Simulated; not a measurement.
**Nudged elastic band, with input and output: Si$_{16}$O (part 2 of 2)**

Continued. System: Si$_{16}$O (defect cell, 17 atoms in the cell). Method: DFT PBEsol, scalar-relativistic, plane waves, PAW, no spin polarisation; cutoff 420 eV, 3×3×3 k-mesh, Gaussian smearing of 0.02 eV. The structure derives from a Materials Project entry. It belongs to a series of runs on one base structure; here: climbing-image band for the jump of O by 0.94 A.

Geometry of the input (Å; fractional positions):
```
0.0000  5.4338  -5.4338
5.4338  5.4338  0.0000
5.4338  0.0000  -5.4338
Si 0.1728  0.0818  0.1127
Si 0.1255  0.6269  0.1274
Si 0.5729  0.1293  0.1338
Si 0.6724  0.5993  0.1082
Si 0.1121  0.1224  0.6404
Si 0.1390  0.6238  0.6141
Si 0.6223  0.1255  0.6275
Si 0.6246  0.6260  0.6224
Si 0.3018  0.7113  0.2412
Si 0.2022  0.2551  0.2668
Si 0.7494  0.7548  0.2476
Si 0.7022  0.2423  0.2620
Si 0.2504  0.7481  0.7526
Si 0.2533  0.2503  0.7471
Si 0.7630  0.7497  0.7347
Si 0.7361  0.2519  0.7609
O  -0.0625  0.0657  0.1868
```

Log, continued
```
NEB iter   5: max|band force component| = 5.835e-2 eV/Å  barrier→ = 0.0075 eV  barrier← = 0.0075 eV  CI = image 2  Δτ_max = 0.0067 Å  (16 SCF iters)
NEB image 1
iter 1 solved again at ethr=1.43e-7 eV; its pass at ethr=3.10e-3 eV (dr2=1.00e-4 eV) is discarded
SCF iter   1: F=—  HF=-10504.420496 eV  |F-HF|=—  |Δ(HF+E_count)|=         —  Δρ=2.28e-4  dr2=1.06e-4  ethr=1.43e-7  ⟨swp⟩=2.5  Hψ=2768  notcnv=0
preconditioner: auto → Resta (q_TF=auto, 2.117 Å⁻¹)  ε∞=5.6  [insulator: Δε(μ)=0.405 eV  Ē_g=7.973 eV  σ=0.020 eV  W_gap=1.00  n_scr=58 (ndim 8)  ℏωp=17.1 eV  f_vac=0.000  D(μ)=0.00/eV (n_scr^D=0)  ε∞_Penn≈5.6]
SCF iter   2: F=—  HF=-10504.420477 eV  |F-HF|=—  |Δ(HF+E_count)|=   1.92e-5  Δρ=1.14e-4  dr2=2.37e-5  ethr=1.43e-7  ⟨swp⟩=2.0  Hψ=1173  notcnv=0
SCF iter   3: F=—  HF=-10504.420454 eV  |F-HF|=—  |Δ(HF+E_count)|=   2.23e-5  Δρ=5.04e-5  dr2=5.78e-6  ethr=3.38e-8  ⟨swp⟩=2.0  Hψ=1206  notcnv=0
SCF iter   4: F=—  HF=-10504.420453 eV  |F-HF|=—  |Δ(HF+E_count)|=   1.22e-6  Δρ=7.32e-6  dr2=2.10e-7  ethr=8.26e-9  ⟨swp⟩=2.0  Hψ=1193  notcnv=0
SCF iter   5: F=-10504.420453 eV  HF=-10504.420453 eV  |F-HF|=2.71e-10  |Δ(HF+E_count)|=   2.17e-8  Δρ=1.62e-6  dr2=1.05e-8  ethr=1.43e-10  ⟨swp⟩=4.8  Hψ=2275  notcnv=0
SCF 18 converged in 5 iterations: F = -10504.420453 eV  dr2 = 1.05e-8
NEB image 2
iter 1 solved again at ethr=3.46e-7 eV; its pass at ethr=3.10e-3 eV (dr2=2.42e-4 eV) is discarded
SCF iter   1: F=—  HF=-10504.416847 eV  |F-HF|=—  |Δ(HF+E_count)|=         —  Δρ=3.56e-4  dr2=2.57e-4  ethr=3.46e-7  ⟨swp⟩=3.1  Hψ=2822  notcnv=0  defer=1
preconditioner: auto → Resta (q_TF=auto, 2.117 Å⁻¹)  ε∞=5.6  [insulator: Δε(μ)=0.404 eV  Ē_g=7.973 eV  σ=0.020 eV  W_gap=1.00  n_scr=58 (ndim 8)  ℏωp=17.1 eV  f_vac=0.000  D(μ)=0.00/eV (n_scr^D=0)  ε∞_Penn≈5.6]
SCF iter   2: F=—  HF=-10504.416805 eV  |F-HF|=—  |Δ(HF+E_count)|=   4.25e-5  Δρ=1.80e-4  dr2=5.96e-5  ethr=3.46e-7  ⟨swp⟩=2.0  Hψ=1154  notcnv=0
SCF iter   3: F=—  HF=-10504.416778 eV  |F-HF|=—  |Δ(HF+E_count)|=   2.68e-5  Δρ=7.91e-5  dr2=1.47e-5  ethr=8.52e-8  ⟨swp⟩=2.0  Hψ=1205  notcnv=0
SCF iter   4: F=—  HF=-10504.416775 eV  |F-HF|=—  |Δ(HF+E_count)|=   3.14e-6  Δρ=1.18e-5  dr2=5.80e-7  ethr=2.10e-8  ⟨swp⟩=2.0  Hψ=1205  notcnv=0
SCF iter   5: F=-10504.416775 eV  HF=-10504.416775 eV  |F-HF|=9.71e-10  |Δ(HF+E_count)|=   6.11e-8  Δρ=2.61e-6  dr2=2.88e-8  ethr=1.43e-10  ⟨swp⟩=5.1  Hψ=2332  notcnv=0
SCF 19 converged in 5 iterations: F = -10504.416775 eV  dr2 = 2.88e-8
NEB image 3
iter 1 solved again at ethr=1.58e-7 eV; its pass at ethr=3.10e-3 eV (dr2=1.11e-4 eV) is discarded
SCF iter   1: F=—  HF=-10504.420345 eV  |F-HF|=—  |Δ(HF+E_count)|=         —  Δρ=2.35e-4  dr2=1.16e-4  ethr=1.58e-7  ⟨swp⟩=2.6  Hψ=2770  notcnv=0
SCF iter   2: F=—  HF=-10504.420324 eV  |F-HF|=—  |Δ(HF+E_count)|=   2.15e-5  Δρ=1.16e-4  dr2=2.50e-5  ethr=1.58e-7  ⟨swp⟩=2.0  Hψ=1163  notcnv=0
SCF iter   3: F=—  HF=-10504.420300 eV  |F-HF|=—  |Δ(HF+E_count)|=   2.34e-5  Δρ=5.09e-5  dr2=5.86e-6  ethr=3.57e-8  ⟨swp⟩=2.0  Hψ=1206  notcnv=0
SCF iter   4: F=—  HF=-10504.420299 eV  |F-HF|=—  |Δ(HF+E_count)|=   1.21e-6  Δρ=8.33e-6  dr2=2.46e-7  ethr=8.38e-9  ⟨swp⟩=2.0  Hψ=1193  notcnv=0
SCF iter   5: F=-10504.420299 eV  HF=-10504.420299 eV  |F-HF|=2.47e-10  |Δ(HF+E_count)|=   2.24e-8  Δρ=1.70e-6  dr2=1.19e-8  ethr=1.43e-10  ⟨swp⟩=4.8  Hψ=2280  notcnv=0
SCF 20 converged in 5 iterations: F = -10504.420299 eV  dr2 = 1.19e-8
NEB image 1
NSCF: frozen V_eff on 14 k-points
NEB image 3
NSCF: frozen V_eff on 14 k-points
NEB image 2
NSCF: frozen V_eff on 14 k-points
the band table was solved once a step of the walk had ended and its energy, with any forces and stress, was formed, with the checks that follow a solve (3623 applications of the Hamiltonian). They found nothing against the state; the energy, forces and stress were not computed again (output.eigenvalues in the input reference)
NEB iter   6: max|band force component| = 1.413e-2 eV/Å  barrier→ = 0.0071 eV  barrier← = 0.0071 eV  CI = image 2  Δτ_max = 0.0000 Å  (15 SCF iters)
```

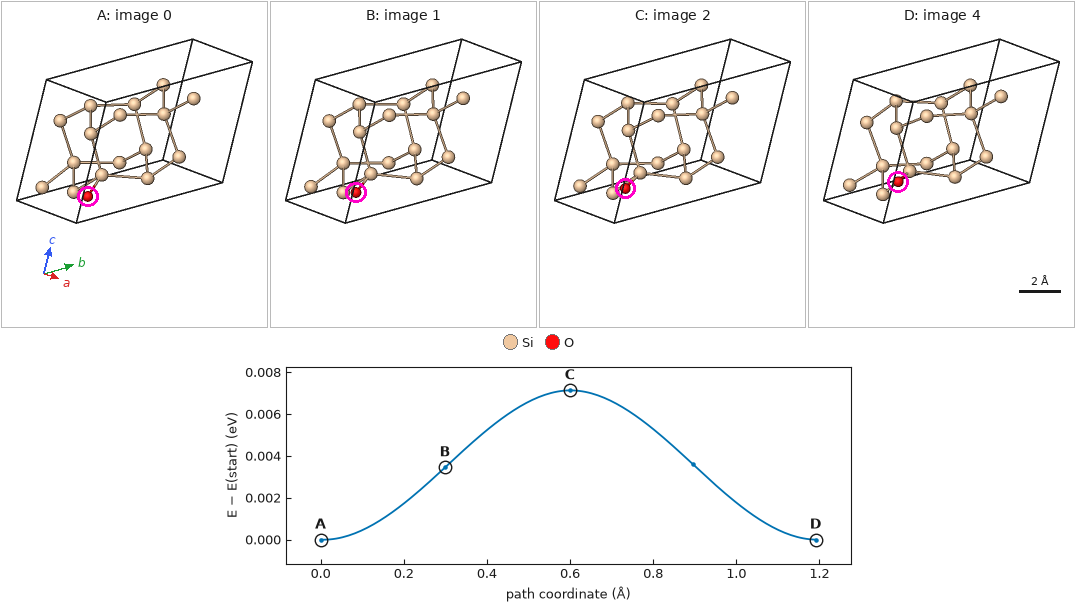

**Figure 1.** Images of the last band (counted from 0; ball-and-stick, reduced simulation cell, seen slightly off an axis), with the moving atom and its periodic copies ringed, above the energy along the path; the line is a cubic interpolation that uses the forces. The highest image is number 2, 0.007 eV above the start and 0.007 eV above the end (the climbing image); start and end have the same energy. The path is 1.19 Å long, and O17 moves most (0.94 Å). The band converged in 6 iterations.

```
SCF converged after 5 iterations
Free energy (F): -10504.416775 eV
Harris-Foulkes:  -10504.416775 eV  (|F-HF|=9.71e-10)
Internal energy: -10504.416775 eV  (E = F + TS)
E sigma→0 (E₀):  -10504.416775 eV
Fermi energy:    6.461841 eV
--- Per-component energies (eV) ---
  E_band       = 57.812545
  E_kinetic    = 828.840414
  E_local      = -1041.250156  (includes V_loc(G=0)·N_el)
  E_nonlocal   = 466.030192
  E_hartree    = 363.139895
  E_xc         = -950.159611
  E_vxc        = -845.932952  (∫ρ·V_xc dr)
  E_paw        = -8136.347378  (= ΣΔE_a)
  E_vpaw       = -76.157620  (= ΣTr[D̂ρ^β])
  E_aug_tail   = 0.002599  (compensation charges beyond the density's cutoff)
  E_ewald      = -2035.212987
  E_core_change = 0.540258  (= ΣΔE_core)
  E_smearing   = -0.000000  (= −TS)
  E_closure    = 0.000000  (closes the sum)
  Σ components = -10504.416775   (vs F -10504.416775, Δ=0.00e0)
--- Forces (eV/Å), atoms counted from 1 ---
  atom   1  Si     0.00341394    -0.00969961     0.00341351
  atom   2  Si    -0.00072141     0.00000512    -0.00103734
  atom   3  Si     0.00011655    -0.00104277     0.00122857
  atom   4  Si     0.00072559     0.00032516     0.00074340
  atom   5  Si     0.00030244     0.00077799     0.00024482
  atom   6  Si    -0.00105396    -0.00004901    -0.00074138
  atom   7  Si     0.00121629    -0.00098740     0.00008236
  atom   8  Si     0.00007328    -0.00054097     0.00007052
  atom   9  Si     0.00210126     0.00013359     0.00198292
  atom  10  Si    -0.00016499    -0.00164426     0.00035465
  atom  11  Si     0.00039005     0.00048786    -0.00026962
  atom  12  Si    -0.00577688    -0.00054902    -0.00587595
  atom  13  Si     0.00049221     0.00021164     0.00051832
  atom  14  Si     0.00028364    -0.00152307    -0.00025872
  atom  15  Si    -0.00024537     0.00050665     0.00040591
  atom  16  Si    -0.00050895    -0.00054093    -0.00050501
  atom  17  O     -0.00063976     0.01412851    -0.00036158
  max |Σ_I F_I| component: 4.61e-6 eV/Å
--- Band table (eV; the first three rows and the last of 14) ---
  k-point 0: bands = ["-14.0473", "-5.4446", "-4.0735", "-3.3145", "-3.2912", "-2.9427", "-2.5142", "-1.5921", "-1.5374", "-1.5313", "-1.4582", "-1.1788", "-0.8931", "-0.7923", "-0.7871", "0.6383", "0.9517", "1.8896", "1.9163", "3.5348", "3.5654", "3.5757", "3.7254", "3.9157", "4.0945", "4.9882", "5.0407", "5.1450", "5.1507", "5.2542", "5.2848", "5.3207", "5.9317", "6.1955", "6.2597", "6.6639", "6.9613", "6.9850", "7.1542", "7.3729", "7.4514", "7.7026", "8.1093", "8.1757", "8.4517", "9.0173", "9.0203", "9.0789", "9.4551", "9.5795", "9.6029", "9.6109"]
  k-point 1: bands = ["-14.0470", "-5.1341", "-4.2074", "-3.9653", "-3.1702", "-2.9329", "-2.8039", "-2.5961", "-2.0205", "-1.3567", "-0.5570", "-0.3713", "-0.2770", "-0.2462", "0.2796", "0.8288", "1.2379", "1.7806", "2.0409", "2.7719", "2.8515", "3.2230", "3.5140", "3.6126", "3.8064", "3.9113", "3.9967", "4.1480", "4.5664", "4.6865", "4.7862", "5.1545", "5.4081", "5.6980", "5.8654", "7.1787", "7.4746", "7.6048", "8.0334", "8.1384", "8.4462", "8.6528", "8.8342", "9.0101", "9.2313", "9.4343", "9.5617", "9.7165", "10.1675", "10.2793", "10.4294", "10.6375"]
  k-point 2: bands = ["-14.0470", "-5.1445", "-4.2434", "-3.9442", "-3.1415", "-2.9541", "-2.7730", "-2.5572", "-1.9983", "-1.3508", "-0.4742", "-0.4739", "-0.2890", "-0.2132", "0.1558", "0.7332", "1.1620", "1.7746", "2.1908", "2.8592", "2.8939", "3.0102", "3.5582", "3.6782", "3.8036", "3.8923", "4.1225", "4.1668", "4.5781", "4.6578", "4.8245", "5.2308", "5.3324", "5.6873", "5.9109", "7.1526", "7.4828", "7.6348", "8.0258", "8.2023", "8.4241", "8.5729", "8.6518", "9.1163", "9.1747", "9.4802", "9.5764", "9.6136", "10.0932", "10.3334", "10.3438", "10.6993"]
  k-point 13: bands = ["-14.0467", "-4.8848", "-4.4200", "-4.0137", "-3.3951", "-3.3023", "-2.8971", "-2.3575", "-1.7788", "-1.5044", "-0.5643", "-0.2575", "-0.0189", "0.6210", "0.8691", "1.0936", "1.3791", "1.8257", "2.1261", "2.3368", "2.4747", "2.6454", "2.9768", "3.2312", "3.5866", "3.7288", "3.9532", "4.0734", "4.2356", "4.3658", "4.4319", "4.6373", "5.0210", "5.1740", "5.8723", "7.7175", "8.0565", "8.3999", "8.6567", "9.1328", "9.1602", "9.3789", "9.5190", "9.6749", "9.7650", "9.9009", "9.9419", "10.0262", "10.2743", "10.3704", "10.4336", "10.6070"]
this run last wrote the band of iteration 6 to [file]
--- NEB band (5 images, 6 band iterations, 120 SCF iterations) ---
  forward barrier  = 0.007132 eV
  backward barrier = 0.007132 eV
  lagrangian_above_aufbau_ev (what the smearing adds, to first order; not taken off the barriers): saddle image -0.000000 eV, end points -0.000000 and -0.000000 eV
  climbing image's point = of an order that was not read
  energies are F+E_penalty+E_count in eV, relative to image 0
  image     s (Å)  Δ vs image 0  max|band force component| (eV/Å)
      0    0.0000      0.000000                                 —
      1    0.2996      0.003453                          6.737e-3
  *   2    0.5992      0.007132                          1.413e-2
      3    0.8952      0.003608                          6.106e-3
      4    1.1913      0.000000                                 —
  climbing-image geometry (image 2):
  cell:  # Å, volume = 320.8848 Å³
    - [0.0, 5.4338342766, -5.4338342766]
    - [5.4338342766, 5.4338342766, 0.0]
    - [5.4338342766, 0.0, -5.4338342766]
  atoms:
    - { symbol: Si, position: [0.17099409263627413, 0.07874741715677208, 0.1250660622154281] }
    - { symbol: Si, position: [0.1338766281013324, 0.6264516784966931, 0.12448239406743358] }
    - { symbol: Si, position: [0.5936008072670609, 0.13068073626784865, 0.12836696854374727] }
    - { symbol: Si, position: [0.6799986508116005, 0.5971537412297987, 0.11136562298402153] }
    - { symbol: Si, position: [0.11101574167755723, 0.12270293388481934, 0.6331498614590979] }
    - { symbol: Si, position: [0.133932359958974, 0.6264523526809265, 0.6150966637728245] }
    - { symbol: Si, position: [0.5937915594343618, 0.1306761696257186, 0.6471522819577363] }
    - { symbol: Si, position: [0.6258580616942743, 0.6289946055848165, 0.6225354977992447] }
    - { symbol: Si, position: [0.3087142673370114, 0.7077962378744729, 0.24170190781774276] }
    - { symbol: Si, position: [0.22430041709655385, 0.25391493490672473, 0.25800946362358984] }
    - { symbol: Si, position: [0.7576796972382734, 0.7552784757084274, 0.24788444614827243] }
    - { symbol: Si, position: [0.7001525517269414, 0.24237959897607125, 0.2786439108250935] }
    - { symbol: Si, position: [0.2516065031133101, 0.7484066444401636, 0.7499738843407175] }
    - { symbol: Si, position: [0.22449680283774265, 0.2539072575863782, 0.7636151340616703] }
    - { symbol: Si, position: [0.7577350035213954, 0.755268763594708, 0.7390333380579892] }
    - { symbol: Si, position: [0.735210693875437, 0.25506427326988057, 0.7548587156224766] }
    - { symbol: O, position: [-0.06546383832810108, 0.04963546861577971, 0.2576461799029137] }
```

The last band as extended XYZ (Å, eV, eV/Å)
```
17
Lattice="0.0000 5.4338 -5.4338 5.4338 5.4338 0.0000 5.4338 0.0000 -5.4338" Properties=species:S:1:pos:R:3:forces:R:3 image=0 energy=-10504.42391
Si    1.0568    1.3833   -1.5514   -0.0015   0.0004   0.0008
Si    4.0987    4.0886   -1.3741   -0.0002  -0.0013  -0.0005
Si    1.4296    3.8156   -3.8400    0.0012   0.0009  -0.0017
Si    3.8444    6.9102   -4.2419    0.0012  -0.0019  -0.0003
Si    4.1449    1.2744   -4.0888    0.0008   0.0009  -0.0001
Si    6.7267    4.1451   -4.0923    0.0004  -0.0001   0.0003
Si    4.0919    4.0634   -6.7911    0.0002   0.0006   0.0019
Si    6.7835    6.7956   -6.7762   -0.0009   0.0003  -0.0005
Si    5.1759    5.5049   -2.9508   -0.0007   0.0008   0.0004
Si    2.8360    2.4851   -2.5488   -0.0018   0.0005  -0.0008
Si    5.4470    8.1732   -5.4175    0.0005   0.0002   0.0012
Si    2.7405    5.1323   -5.2393   -0.0012  -0.0018   0.0004
Si    8.1544    5.4253   -5.4500    0.0005   0.0000   0.0004
Si    5.4197    2.7363   -5.4362   -0.0006  -0.0005  -0.0021
Si    8.0659    8.2199   -8.1379    0.0006   0.0007   0.0011
Si    5.5034    5.3683   -8.1344    0.0000  -0.0005   0.0001
O     1.3718    0.0175   -0.6753    0.0014   0.0008  -0.0007
17
Lattice="0.0000 5.4338 -5.4338 5.4338 5.4338 0.0000 5.4338 0.0000 -5.4338" Properties=species:S:1:pos:R:3:forces:R:3 image=1 energy=-10504.42045
Si    1.0826    1.3640   -1.5832    0.0011  -0.0049   0.0037
Si    4.0880    4.1113   -1.3902    0.0015  -0.0020  -0.0009
Si    1.4230    3.8712   -3.8770    0.0021  -0.0051   0.0022
Si    3.8373    6.9325   -4.2743    0.0014   0.0000   0.0006
Si    4.1317    1.2710   -4.0692    0.0024   0.0004  -0.0023
Si    6.7354    4.1444   -4.0786    0.0001   0.0008  -0.0017
Si    4.1674    4.0028   -6.7648   -0.0032   0.0047  -0.0032
Si    6.7924    6.8126   -6.7771   -0.0001  -0.0002  -0.0009
Si    5.1586    5.5187   -2.9764    0.0019   0.0001   0.0012
Si    2.8135    2.5354   -2.5833    0.0029  -0.0044   0.0014
Si    5.4467    8.2011   -5.4386    0.0010  -0.0008   0.0010
Si    2.7867    5.1246   -5.2779   -0.0064   0.0004  -0.0010
Si    8.1481    5.4317   -5.4464    0.0016   0.0000  -0.0019
Si    5.4821    2.6682   -5.4040   -0.0018   0.0039  -0.0031
Si    8.0924    8.2289   -8.1308   -0.0005   0.0002  -0.0012
Si    5.5024    5.3776   -8.1163    0.0024  -0.0013  -0.0030
O     1.5063   -0.0586   -0.8631   -0.0063   0.0084   0.0091
17
Lattice="0.0000 5.4338 -5.4338 5.4338 5.4338 0.0000 5.4338 0.0000 -5.4338" Properties=species:S:1:pos:R:3:forces:R:3 image=2 energy=-10504.41677
Si    1.1075    1.3571   -1.6087    0.0034  -0.0097   0.0034
Si    4.0805    4.1315   -1.4039   -0.0007   0.0000  -0.0010
Si    1.4076    3.9356   -3.9231    0.0001  -0.0010   0.0012
Si    3.8500    6.9398   -4.3001    0.0007   0.0003   0.0007
Si    4.1072    1.2700   -4.0437    0.0003   0.0008   0.0002
Si    6.7464    4.1318   -4.0701   -0.0011   0.0000  -0.0007
Si    4.2266    3.9366   -6.7431    0.0012  -0.0010   0.0001
Si    6.8006    6.8187   -6.7836    0.0001  -0.0005   0.0001
Si    5.1594    5.5236   -2.9909    0.0021   0.0001   0.0020
Si    2.7817    2.5985   -2.6208   -0.0002  -0.0016   0.0004
Si    5.4510    8.2212   -5.4641    0.0004   0.0005  -0.0003
Si    2.8312    5.1216   -5.3186   -0.0058  -0.0005  -0.0059
Si    8.1420    5.4339   -5.4424    0.0005   0.0002   0.0005
Si    5.5290    2.5996   -5.3692    0.0003  -0.0015  -0.0003
Si    8.1198    8.2214   -8.1332   -0.0002   0.0005   0.0004
Si    5.4878    5.3810   -8.0968   -0.0005  -0.0005  -0.0005
O     1.6697   -0.0860   -1.0443   -0.0006   0.0141  -0.0004
17
Lattice="0.0000 5.4338 -5.4338 5.4338 5.4338 0.0000 5.4338 0.0000 -5.4338" Properties=species:S:1:pos:R:3:forces:R:3 image=3 energy=-10504.42030
Si    1.1327    1.3634   -1.6336    0.0035  -0.0047   0.0009
Si    4.0722    4.1441   -1.4151   -0.0014   0.0009   0.0000
Si    1.3864    4.0007   -3.9815   -0.0033   0.0051  -0.0038
Si    3.8754    6.9327   -4.3134    0.0006   0.0000   0.0016
Si    4.0820    1.2708   -4.0197   -0.0023   0.0003   0.0024
Si    6.7599    4.1117   -4.0630   -0.0009  -0.0019   0.0014
Si    4.2724    3.8728   -6.7282    0.0022  -0.0054   0.0022
Si    6.8071    6.8127   -6.7919   -0.0008  -0.0001  -0.0001
Si    5.1736    5.5188   -2.9924    0.0009   0.0001   0.0021
Si    2.7475    2.6660   -2.6671   -0.0032   0.0045  -0.0021
Si    5.4536    8.2287   -5.4914   -0.0011   0.0001  -0.0003
Si    2.8715    5.1242   -5.3628   -0.0011   0.0005  -0.0067
Si    8.1380    5.4316   -5.4366   -0.0018   0.0000   0.0015
Si    5.5662    2.5369   -5.3381    0.0016  -0.0048   0.0029
Si    8.1451    8.2016   -8.1378    0.0009  -0.0008   0.0008
Si    5.4687    5.3776   -8.0825   -0.0030  -0.0014   0.0024
O     1.8486   -0.0601   -1.2066    0.0092   0.0077  -0.0054
17
Lattice="0.0000 5.4338 -5.4338 5.4338 5.4338 0.0000 5.4338 0.0000 -5.4338" Properties=species:S:1:pos:R:3:forces:R:3 image=4 energy=-10504.42391
Si    1.1640    1.3821   -1.6600   -0.0004  -0.0013  -0.0018
Si    4.0591    4.1449   -1.4240   -0.0001   0.0000  -0.0005
Si    1.3608    4.0612   -4.0560    0.0021  -0.0006  -0.0005
Si    3.9073    6.9114   -4.3072    0.0008  -0.0018   0.0005
Si    4.0625    1.2736   -4.0062   -0.0011   0.0006   0.0007
Si    6.7759    4.0885   -4.0529   -0.0012   0.0005   0.0002
Si    4.3093    3.8174   -6.7212   -0.0004  -0.0007   0.0008
Si    6.8084    6.7959   -6.8008   -0.0004   0.0005   0.0000
Si    5.1985    5.5050   -2.9767    0.0017   0.0012   0.0009
Si    2.7157    2.7334   -2.7289   -0.0019   0.0002   0.0006
Si    5.4473    8.2203   -5.5179    0.0001   0.0008   0.0009
Si    2.9098    5.1321   -5.4090   -0.0008  -0.0015   0.0004
Si    8.1346    5.4250   -5.4305    0.0005  -0.0009   0.0003
Si    5.6004    2.4860   -5.3159    0.0003   0.0012  -0.0019
Si    8.1664    8.1740   -8.1375    0.0005  -0.0002  -0.0013
Si    5.4508    5.3683   -8.0810   -0.0003   0.0004  -0.0001
O     2.0338    0.0133   -1.3410    0.0007   0.0014   0.0008
```

The PBEsol path search behind this (17 atoms in its input) took 2.5 min of wall time on 4 threads of Arm Neoverse V1, with a peak memory of 1.4 GiB. Command: `dft run input.yaml --threads 4 --pin off --max-ram 10240MiB --backend cpu --events-out ev --progress --plain --runs-dir out`. The host was shared, and the program was a development build.
